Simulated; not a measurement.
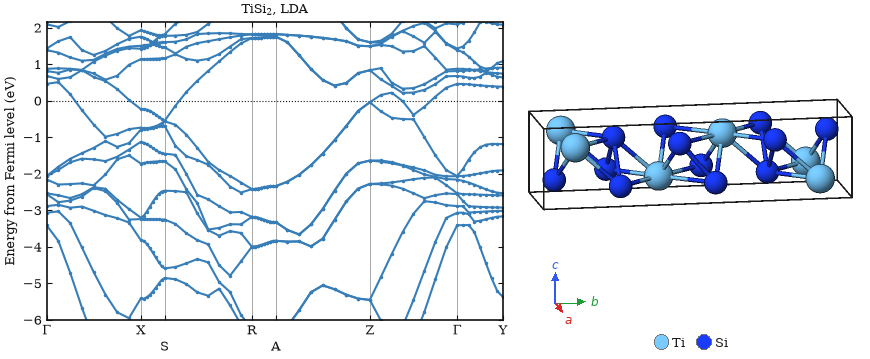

What does this figure show?

Band structure of TiSi$_{2}$, space group Cmcm (No. 63), 6 atoms in the primitive cell (a = 6.99 Å, b = 6.99 Å, c = 3.57 Å, α = 90.00°, β = 90.00°, γ = 150.73°), beside the structure. LDA, all-electron LAPW, no spin polarisation, no spin-orbit coupling, 8×8×8 k mesh, Fermi-Dirac smearing of 0.05 eV. Energies are counted from the Fermi level. The path runs straight from each named point to the next.

A metal: 2 bands cross the Fermi level along this path. The last band that the electron count would fill rises to 0.51 eV above the Fermi level between Γ and X, leaving holes there, and the next band dips to 0.55 eV below it at S, holding electrons: an overlap of 1.06 eV. At Γ the nearest levels lie 2.06 eV below and 0.46 eV above the Fermi level.

The cell is at −5 GPa in this functional. The cell comes from a database of computed structures, and whether it is the stable form of this composition wasn't checked. Bands are joined in order of energy, so crossings between the computed points show as kinks or gaps. In reduced coordinates of the cell that was run, X is (0.267, 0.267, 0), S is (0, 0.5, 0), R is (0, 0.5, 0.5), A is (0.267, 0.267, 0.5), Z is (0, 0, 0.5) and Y is (−0.5, 0.5, 0).

Run time: the LDA band structure behind this (6 atoms in its input) needed 33 s of wall time on 4 threads of Arm Neoverse V1, with a peak memory of 0.86 GiB. Launch command: `dft run input.yaml --threads 4 --pin off --max-ram 12288MiB --backend cpu --events-out ev --progress --plain --runs-dir out`. The host was shared with other jobs. The program was a development build.
